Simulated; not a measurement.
Geometry relaxation, with input and output: La3Pt4 (part 1 of 2)

System: La3Pt4 (14 atoms in the cell).
Method: DFT r2SCAN, scalar-relativistic, plane waves, PAW, no spin polarisation.

The structure derives from a Materials Project entry. Figures and captions count atoms from 1; the log counts them from 0 in places.

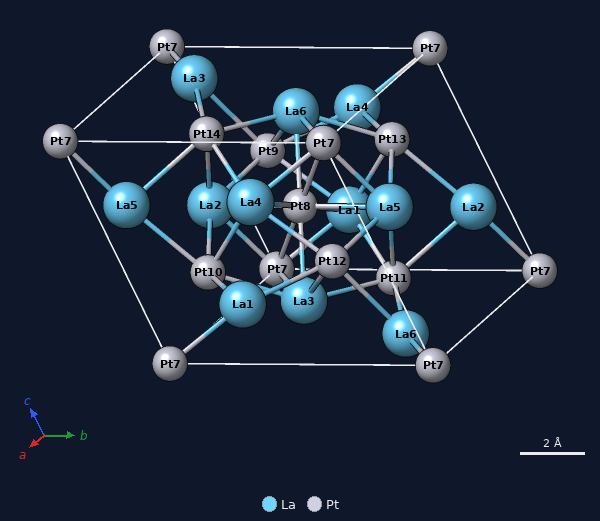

*The structure as given in the input (ball-and-stick view of the cell of the calculation, seen at an oblique angle; atoms are numbered from 1 in the order of the input). An atom can appear more than once, as a periodic image.*

Results in brief

```tsv
quantity	value
outcome	converged
space group (tolerance 0.01 Å)	R-3 (148)
electrons treated	210
free energy	−137899.6041 eV
Fermi energy	16.092 eV
gap on the k-point mesh	none (metallic)
pressure	0.01 GPa
final volume	326.61 Å³
largest force (length of the vector) at the end	0.005 eV/Å
final cell	a = 8.276 Å, b = 8.276 Å, c = 8.276 Å, α = 114.67°, β = 114.67°, γ = 114.67°
hardware	8 threads of Arm Neoverse V1, 112 GiB of memory available, shared host
wall time	11 min (CPU time 81 min)
peak memory	6.5 GiB
```

Spin–orbit coupling is left out, which matters for Pt.

The input
```yaml
crystal:
  lattice:
    - [6.9587630814, 4.0176437383, 1.9470371795]
    - [-6.9587630814, 4.0176437383, 1.9470371795]
    - [0.0, -8.0352874765, 1.9470371795]
  atoms:
    - { symbol: La, position: [0.03319489, 0.40814025, 0.28328285] }
    - { symbol: La, position: [0.28328285, 0.03319489, 0.40814025] }
    - { symbol: La, position: [0.40814025, 0.28328285, 0.03319489] }
    - { symbol: La, position: [0.96680511, 0.59185975, 0.71671715] }
    - { symbol: La, position: [0.71671715, 0.96680511, 0.59185975] }
    - { symbol: La, position: [0.59185975, 0.71671715, 0.96680511] }
    - { symbol: Pt, position: [0.0, 0.0, 0.0] }
    - { symbol: Pt, position: [0.5, 0.5, 0.5] }
    - { symbol: Pt, position: [0.05815179, 0.22227102, 0.55856418] }
    - { symbol: Pt, position: [0.55856418, 0.05815179, 0.22227102] }
    - { symbol: Pt, position: [0.22227102, 0.55856418, 0.05815179] }
    - { symbol: Pt, position: [0.94184821, 0.77772898, 0.44143582] }
    - { symbol: Pt, position: [0.44143582, 0.94184821, 0.77772898] }
    - { symbol: Pt, position: [0.77772898, 0.44143582, 0.94184821] }
basis:
  ecutwfc: 500
kpoints:
  mp_grid: { grid: [9, 9, 9] }
hamiltonian:
  xc: r2scan
scf:
  occupations: { method: gaussian, width: 0.1 }
output:
  forces: true
  stress: true
  eigenvalues: true
  write_density: true
  write_potential: true
  elf: true
  volumetric_format: npy
relax:
  adjacent_minimum: "off"
  f_tol: 0.005
  max_steps: 80
  cell: { stress_tol: 0.05 }
```

Launched with:
```bash
dft run input.yaml --threads 8 --pin off --max-ram 22528MiB --backend cpu --events-out ev --progress --plain --runs-dir out
```

Log
```
Engine: dft, aarch64-unknown-linux-gnu
Pseudopotentials: kind: paw
Pseudopotential: La, paw, valence charge 11, recommended cutoff 500 eV (meta_gga), La.paw
Pseudopotential: Pt, paw, valence charge 18, recommended cutoff 500 eV (meta_gga), Pt.paw
Functional definition: r2SCAN
  parameter k0 = 0.174
  parameter k1 = 0.065
  parameter a1 = 4.9479
  exchange = r2scan_x(k0 = k0, k1 = k1, a1 = a1)
  correlation = r2scan_c
Crystal: 14 atoms, lattice volume = 326.610 Å³
Basis set: ecut = 500 eV, 8299 PW (Γ), exchange–correlation on 256×256×256 points (64 copies of the dense FFT grid, shifted against one another)
Bands: 126, of which v1, the nominal top of the filled ones, is band 105 counted from 1 (104 counted from 0)
Symmetry: 6 space group operations
Space group: R-3 (ITA 148), of the structure as read, at distance tolerance 6.9e-5 Å
k-points: 125 of 729
Non-local potential: La, projectors of the file, l = 0: 3, l = 1: 2, l = 2: 2, l = 3: 3
Non-local potential: Pt, projectors of the file, l = 0: 3, l = 1: 2, l = 2: 2, l = 3: 1
PAW form: soft (Blöchl's): semilocal exchange-correlation on the pseudo side does not see the compensation charge
PAW frozen core: La, regenerated for the run's functional (the file was generated under x = pbe(κ = 0.804, μ = 0.2195149727645171), c = pbe(β = 0.06672455060314922))
PAW frozen core: Pt, regenerated for the run's functional (the file was generated under x = pbe(κ = 0.804, μ = 0.2195149727645171), c = pbe(β = 0.06672455060314922))
PAW one-centre angular grid: La, 974 points (default); XC on 160 Gauss nodes
PAW one-centre angular grid: Pt, 590 points (default); XC on 160 Gauss nodes
Initial density: superposition of atomic densities (neutral atoms: chi_scale 0, normalization atom), corrected by the library's trained network
Initial wavefunctions: pseudopotential atomic-orbital guess
Functional: x = r2scan, c = r2scan; τ floored in thin density (d = 2e-4 eV/Å³)
SCF iter   1: F=—  HF=-137899.555215 eV  |F-HF|=—  |Δ(HF+E_count)|=         —  Δρ=2.03e-2  dr2=2.63e0  dr2_τ=2.79e-1  ethr=1.77e-3  ⟨swp⟩=7.6  Hψ=62239  notcnv=0
preconditioner: auto → Kerker (q_TF=auto, 2.535 Å⁻¹)  [metal: Δε(μ)=0.005 eV  Ē_g=8.854 eV  σ=0.100 eV  W_gap=0.03  n_scr=96 (ndim 8)  ℏωp=23.8 eV  f_vac=0.000  D(μ)=5.88/eV (n_scr^D=36)]
SCF iter   2: F=—  HF=-137899.595409 eV  |F-HF|=—  |Δ(HF+E_count)|=   4.02e-2  Δρ=6.07e-3  dr2=2.13e-1  dr2_τ=7.02e-2  ethr=1.25e-3  ⟨swp⟩=3.1  Hψ=24890  notcnv=0  defer=1552
SCF iter   3: F=—  HF=-137899.599554 eV  |F-HF|=—  |Δ(HF+E_count)|=   4.15e-3  Δρ=3.05e-3  dr2=3.33e-2  dr2_τ=1.44e-3  ethr=1.01e-4  ⟨swp⟩=2.5  Hψ=20845  notcnv=0  defer=1552
SCF iter   4: F=—  HF=-137899.602269 eV  |F-HF|=—  |Δ(HF+E_count)|=   2.71e-3  Δρ=6.44e-4  dr2=1.77e-3  dr2_τ=6.73e-5  ethr=1.58e-5  ⟨swp⟩=2.0  Hψ=22673  notcnv=0  defer=1552
SCF iter   5: F=—  HF=-137899.602833 eV  |F-HF|=—  |Δ(HF+E_count)|=   5.64e-4  Δρ=2.33e-4  dr2=2.15e-4  dr2_τ=3.78e-5  ethr=8.41e-7  ⟨swp⟩=2.0  Hψ=27029  notcnv=0  defer=1552
SCF iter   6: F=—  HF=-137899.602876 eV  |F-HF|=—  |Δ(HF+E_count)|=   4.23e-5  Δρ=1.03e-4  dr2=5.02e-5  dr2_τ=1.04e-5  ethr=1.02e-7  ⟨swp⟩=2.0  Hψ=27104  notcnv=0  defer=1552
SCF iter   7: F=—  HF=-137899.603120 eV  |F-HF|=—  |Δ(HF+E_count)|=   2.44e-4  Δρ=2.98e-5  dr2=5.07e-6  dr2_τ=4.41e-7  ethr=2.39e-8  ⟨swp⟩=2.0  Hψ=27845  notcnv=0  defer=1552
SCF iter   8: F=—  HF=-137899.603121 eV  |F-HF|=—  |Δ(HF+E_count)|=   1.02e-6  Δρ=9.96e-6  dr2=9.00e-7  dr2_τ=6.67e-8  ethr=2.42e-9  ⟨swp⟩=2.0  Hψ=22421  notcnv=0  defer=1552
SCF iter   9: F=—  HF=-137899.603121 eV  |F-HF|=—  |Δ(HF+E_count)|=   1.75e-8  Δρ=4.97e-6  dr2=1.08e-7  dr2_τ=1.94e-8  ethr=4.29e-10  ⟨swp⟩=2.0  Hψ=20625  notcnv=0  defer=1552
SCF iter  10: F=-137899.603121 eV  HF=-137899.603121 eV  |F-HF|=1.66e-8  |Δ(HF+E_count)|=   7.42e-9  Δρ=1.75e-6  dr2=2.87e-8  dr2_τ=2.67e-9  ethr=4.76e-11  ⟨swp⟩=22.0  Hψ=127420  notcnv=0
SCF 1 converged in 10 iterations: F = -137899.603121 eV  dr2 = 2.87e-8
  greatest PAW one-centre occupation: 1.000 electrons in one spin orbital (limit 2), on the Pt atom at site 6 (counted from 0), in its partial waves of l = 0
relax step   1: F+E_penalty+E_count = -137899.60312115 eV  Δ(F+E_penalty+E_count) = +0.000e0 eV  max|allowed force component| = 1.928e-2 eV/Å  Δτ_max = 0.0000 Å  P = +0.018 GPa  Ω = 326.610 Å³  (10 SCF iters, dr2 threshold 1.00e-7 eV, accepted)
Crystal: 14 atoms, lattice volume = 326.750 Å³
Initial density: handed on by an earlier stage of this run
Initial wavefunctions: those handed on with the density
iter 1 solved again at ethr=2.99e-6 eV; its pass at ethr=3.10e-3 eV (dr2=6.29e-3 eV) is discarded
SCF iter   1: F=—  HF=-137899.594189 eV  |F-HF|=—  |Δ(HF+E_count)|=         —  Δρ=6.68e-4  dr2=6.10e-3  dr2_τ=1.40e-2  ethr=2.99e-6  ⟨swp⟩=2.3  Hψ=77647  notcnv=0
preconditioner: auto → Kerker (q_TF=auto, 2.534 Å⁻¹)  [metal: Δε(μ)=0.004 eV  Ē_g=8.607 eV  σ=0.100 eV  W_gap=0.02  n_scr=96 (ndim 8)  ℏωp=23.8 eV  f_vac=0.000  D(μ)=6.31/eV (n_scr^D=42)]
SCF iter   2: F=—  HF=-137899.603722 eV  |F-HF|=—  |Δ(HF+E_count)|=   9.53e-3  Δρ=4.05e-4  dr2=2.49e-3  dr2_τ=3.34e-5  ethr=2.91e-6  ⟨swp⟩=2.0  Hψ=23741  notcnv=0
SCF iter   3: F=—  HF=-137899.603412 eV  |F-HF|=—  |Δ(HF+E_count)|=   3.09e-4  Δρ=1.81e-4  dr2=2.40e-4  dr2_τ=2.90e-5  ethr=1.18e-6  ⟨swp⟩=2.0  Hψ=20729  notcnv=0
SCF iter   4: F=—  HF=-137899.603401 eV  |F-HF|=—  |Δ(HF+E_count)|=   1.11e-5  Δρ=8.56e-5  dr2=6.67e-5  dr2_τ=3.44e-6  ethr=1.14e-7  ⟨swp⟩=2.0  Hψ=20824  notcnv=0
SCF iter   5: F=—  HF=-137899.603373 eV  |F-HF|=—  |Δ(HF+E_count)|=   2.77e-5  Δρ=5.30e-5  dr2=1.61e-5  dr2_τ=1.27e-6  ethr=3.18e-8  ⟨swp⟩=2.3  Hψ=20195  notcnv=0
SCF iter   6: F=—  HF=-137899.603612 eV  |F-HF|=—  |Δ(HF+E_count)|=   2.39e-4  Δρ=1.20e-5  dr2=5.66e-7  dr2_τ=6.30e-8  ethr=7.68e-9  ⟨swp⟩=2.0  Hψ=22740  notcnv=0
SCF iter   7: F=—  HF=-137899.603613 eV  |F-HF|=—  |Δ(HF+E_count)|=   2.05e-7  Δρ=5.53e-6  dr2=1.16e-7  dr2_τ=2.74e-8  ethr=2.69e-10  ⟨swp⟩=2.0  Hψ=28002  notcnv=0
SCF iter   8: F=-137899.603613 eV  HF=-137899.603613 eV  |F-HF|=1.92e-9  |Δ(HF+E_count)|=   1.84e-8  Δρ=1.71e-6  dr2=1.33e-8  dr2_τ=1.69e-9  ethr=1.88e-11  ⟨swp⟩=15.5  Hψ=126299  notcnv=0
SCF 2 converged in 8 iterations: F = -137899.603613 eV  dr2 = 1.33e-8
relax step   2: F+E_penalty+E_count = -137899.60361261 eV  Δ(F+E_penalty+E_count) = -4.915e-4 eV  max|allowed force component| = 2.708e-2 eV/Å  Δτ_max = 0.0074 Å  P = -0.048 GPa  Ω = 326.750 Å³  energy of the carried Pulay correction = -4.419e-5 eV  (8 SCF iters, dr2 threshold 3.96e-8 eV, accepted)
Crystal: 14 atoms, lattice volume = 326.611 Å³
iter 1 solved again at ethr=7.68e-7 eV; its pass at ethr=3.10e-3 eV (dr2=1.61e-3 eV) is discarded
SCF iter   1: F=—  HF=-137899.600885 eV  |F-HF|=—  |Δ(HF+E_count)|=         —  Δρ=3.77e-4  dr2=1.62e-3  dr2_τ=5.66e-3  ethr=7.68e-7  ⟨swp⟩=2.0  Hψ=71024  notcnv=0
preconditioner: auto → Kerker (q_TF=auto, 2.535 Å⁻¹)  [metal: Δε(μ)=0.007 eV  Ē_g=8.607 eV  σ=0.100 eV  W_gap=0.04  n_scr=96 (ndim 8)  ℏωp=23.8 eV  f_vac=0.000  D(μ)=6.31/eV (n_scr^D=42)]
SCF iter   2: F=—  HF=-137899.603990 eV  |F-HF|=—  |Δ(HF+E_count)|=   3.10e-3  Δρ=2.47e-4  dr2=6.72e-4  dr2_τ=1.26e-5  ethr=7.68e-7  ⟨swp⟩=2.0  Hψ=23731  notcnv=0
SCF iter   3: F=—  HF=-137899.603892 eV  |F-HF|=—  |Δ(HF+E_count)|=   9.72e-5  Δρ=9.81e-5  dr2=7.08e-5  dr2_τ=1.42e-5  ethr=3.20e-7  ⟨swp⟩=2.0  Hψ=21863  notcnv=0
SCF iter   4: F=—  HF=-137899.603879 eV  |F-HF|=—  |Δ(HF+E_count)|=   1.39e-5  Δρ=4.84e-5  dr2=1.88e-5  dr2_τ=4.72e-7  ethr=3.37e-8  ⟨swp⟩=2.0  Hψ=20665  notcnv=0
SCF iter   5: F=—  HF=-137899.604118 eV  |F-HF|=—  |Δ(HF+E_count)|=   2.39e-4  Δρ=2.38e-5  dr2=5.87e-6  dr2_τ=3.53e-7  ethr=8.96e-9  ⟨swp⟩=2.5  Hψ=23270  notcnv=0
SCF iter   6: F=—  HF=-137899.604117 eV  |F-HF|=—  |Δ(HF+E_count)|=   3.64e-7  Δρ=6.59e-6  dr2=1.76e-7  dr2_τ=1.40e-8  ethr=2.80e-9  ⟨swp⟩=2.0  Hψ=21708  notcnv=0
SCF iter   7: F=—  HF=-137899.604118 eV  |F-HF|=—  |Δ(HF+E_count)|=   4.08e-8  Δρ=3.14e-6  dr2=4.62e-8  dr2_τ=9.40e-9  ethr=2.18e-11  ⟨swp⟩=14.4  Hψ=127482  notcnv=0
SCF iter   8: F=-137899.604118 eV  HF=-137899.604118 eV  |F-HF|=1.75e-10  |Δ(HF+E_count)|=   3.03e-9  Δρ=9.58e-7  dr2=4.47e-9  dr2_τ=5.00e-10  ethr=2.18e-11  ⟨swp⟩=8.1  Hψ=97833  notcnv=0
SCF 3 converged in 8 iterations: F = -137899.604118 eV  dr2 = 4.47e-9
relax step   3: F+E_penalty+E_count = -137899.60411752 eV  Δ(F+E_penalty+E_count) = -5.049e-4 eV  max|allowed force component| = 3.742e-3 eV/Å  Δτ_max = 0.0037 Å  P = +0.013 GPa  Ω = 326.611 Å³  energy of the carried Pulay correction = -4.342e-7 eV  (8 SCF iters, dr2 threshold 4.58e-8 eV, accepted)
Initial wavefunctions: pseudopotential atomic-orbital guess (no wavefunctions were taken with the density)
iter 1 solved again at ethr=1.28e-6 eV; its pass at ethr=3.10e-3 eV (dr2=2.68e-3 eV) is discarded
SCF iter   1: F=—  HF=-137899.603835 eV  |F-HF|=—  |Δ(HF+E_count)|=         —  Δρ=3.25e-5  dr2=9.58e-8  dr2_τ=1.18e-7  ethr=1.28e-6  ⟨swp⟩=3.1  Hψ=97073  notcnv=0
eigensolver tolerance schedule: the retry pair's looser diagonalisation over-reported the residual by 27953.79 of it (diagonalisation noise at an unbounded share of the residual, at the tolerance the schedule requests for it); recorded, not acted on — ethr = c·dr2/N_el stays at c = 1.0e-1
preconditioner: auto → Kerker (q_TF=auto, 2.535 Å⁻¹)  [metal: Δε(μ)=0.007 eV  Ē_g=8.608 eV  σ=0.100 eV  W_gap=0.04  n_scr=96 (ndim 8)  ℏωp=23.8 eV  f_vac=0.000  D(μ)=6.31/eV (n_scr^D=42)]
SCF iter   2: F=—  HF=-137899.604099 eV  |F-HF|=—  |Δ(HF+E_count)|=   2.63e-4  Δρ=1.65e-5  dr2=3.41e-8  dr2_τ=2.79e-7  ethr=4.56e-11  ⟨swp⟩=3.6  Hψ=43418  notcnv=0
SCF iter   3: F=—  HF=-137899.604106 eV  |F-HF|=—  |Δ(HF+E_count)|=   7.50e-6  Δρ=6.56e-6  dr2=4.20e-9  dr2_τ=4.40e-8  ethr=1.62e-11  ⟨swp⟩=2.0  Hψ=24258  notcnv=0
SCF iter   4: F=—  HF=-137899.604108 eV  |F-HF|=—  |Δ(HF+E_count)|=   1.41e-6  Δρ=5.56e-7  dr2=9.95e-10  dr2_τ=2.45e-10  ethr=2.00e-12  ⟨swp⟩=2.0  Hψ=25019  notcnv=0
SCF iter   5: F=-137899.604108 eV  HF=-137899.604108 eV  |F-HF|=8.73e-11  |Δ(HF+E_count)|=   2.30e-9  Δρ=1.82e-7  dr2=1.12e-10  dr2_τ=1.41e-11  ethr=1.00e-12  ⟨swp⟩=12.6  Hψ=100764  notcnv=0
SCF 4 converged in 5 iterations: F = -137899.604108 eV  dr2 = 1.12e-10
relax step   4: F+E_penalty+E_count = -137899.60410761 eV  Δ(F+E_penalty+E_count) = +9.910e-6 eV  max|allowed force component| = 3.740e-3 eV/Å  Δτ_max = 0.0000 Å  P = +0.013 GPa  Ω = 326.611 Å³  stress off target by 2.71e-2 GPa  SCF on the basis re-selected at this cell (its energy is not comparable with the rows above)  (5 SCF iters)
```

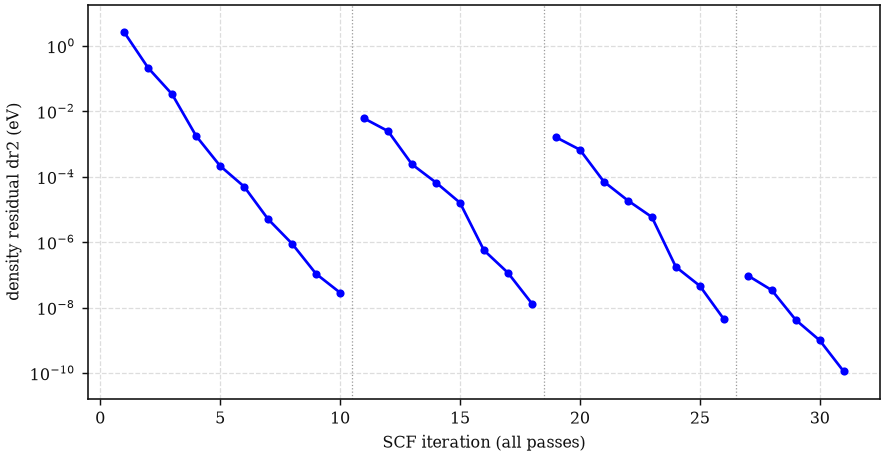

*Convergence of the self-consistent field: density residual dr2 against the SCF iteration. The dotted lines part the SCF passes of the relaxation: geometry steps, rejected trials and re-solves on a re-selected basis.*

The passes take 10, 8, 8 and 5 iterations.

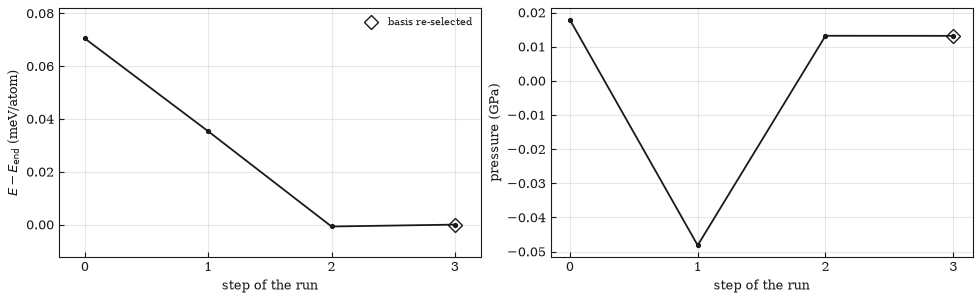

*Progress of the relaxation, step by step (the first geometry is step 0 here and step 1 in the log).*

The largest moves relative to the cell, 0.004 Å, are those of 12 atoms (La1, La2, La3, La4 and others). By element the largest moves are Pt 0.004 Å, La 0.004 Å. Among the contacts that change: La1–Pt13 3.173 → 3.159 Å, Pt7–Pt8 2.921 → 2.913 Å, La1–Pt8 3.056 → 3.061 Å. The space group stays R-3 (No. 148). Over 2 geometry steps the energy falls by 0.1 meV per atom. The largest force component goes from 0.019 to 0.0037 eV/Å. The pressure goes from 0.02 to 0.01 GPa. A last SCF at the same geometry on a re-selected plane-wave basis shifts the energy by +0.0 meV per atom. (Atoms are counted from 1 in the order of the input.)

```
basis re-selected at this cell: Δ(F+E_penalty+E_count) = +9.910e-6 eV, ΔP = -0.000 GPa vs the last step (what re-selecting the basis moved, of the pressure what is left beyond the Pulay correction that the steps carried, after the strain that the cell walked since its last selection, with what the two solves' SCF thresholds leave and, on support functions, any second-order correction that the steps lacked; it is no measure of the basis error at this ecutwfc). This SCF's stress stands 2.71e-2 GPa from its target on what of the cell is left free (relax.cell.stress_tol is 5.00e-2 GPa) and its largest allowed force component is 3.74e-3 eV/Å (relax.f_tol is 5.00e-3 eV/Å): within both
SCF converged after 5 iterations
Free energy (F): -137899.604108 eV
Harris-Foulkes:  -137899.604108 eV  (|F-HF|=8.73e-11)
Internal energy: -137899.572562 eV  (E = F + TS)
E sigma→0 (E₀):  -137899.588335 eV
Entropy (-TS):   -0.031545 eV (-2.253 meV/atom)
Fermi energy:    16.091769 eV
--- Per-component energies (eV) ---
  E_band       = -2131.642445
  E_kinetic    = 6286.450663
  E_local      = -19129.559170  (includes V_loc(G=0)·N_el)
  E_nonlocal   = 2187.263313
  E_hartree    = 7382.481888
  E_xc         = -2804.647540
  E_vxc        = -3682.538939  (∫ρ·V_xc dr)
  E_paw        = -108476.963882  (= ΣΔE_a)
  E_vpaw       = -2784.611459  (= ΣTr[D̂ρ^β])
  E_aug_tail   = 0.001185  (compensation charges beyond the density's cutoff)
  E_vtau       = 226.387351  (kinetic-family band-sum trace: ∫τ·v_τ [+ j·A + Jᵃ·Aᵃ] dr)
  E_ewald      = -23343.158139
  E_core_change = -1.440881  (= ΣΔE_core)
  E_smearing   = -0.031545  (= −TS)
  E_closure    = 0.000000  (closes the sum)
  Σ components = -137899.604108   (vs F -137899.604108, Δ=0.00e0)
--- Forces (eV/Å), atoms counted from 1 ---
  atom   1  La     0.00374042     0.00019659     0.00283077
  atom   2  La    -0.00204046     0.00314101     0.00283077
  atom   3  La    -0.00169996    -0.00333760     0.00283077
  atom   4  La    -0.00374042    -0.00019659    -0.00283077
  atom   5  La     0.00204046    -0.00314101    -0.00283077
  atom   6  La     0.00169996     0.00333760    -0.00283077
  atom   7  Pt     0.00000000     0.00000000     0.00000000
  atom   8  Pt     0.00000000    -0.00000000     0.00000000
  atom   9  Pt     0.00057459     0.00145660     0.00090178
  atom  10  Pt    -0.00154875    -0.00023068     0.00090178
  atom  11  Pt     0.00097415    -0.00122591     0.00090178
  atom  12  Pt    -0.00057459    -0.00145660    -0.00090178
  atom  13  Pt     0.00154875     0.00023068    -0.00090178
  atom  14  Pt    -0.00097415     0.00122591    -0.00090178
  max |Σ_I F_I| component: 5.85e-18 eV/Å
```
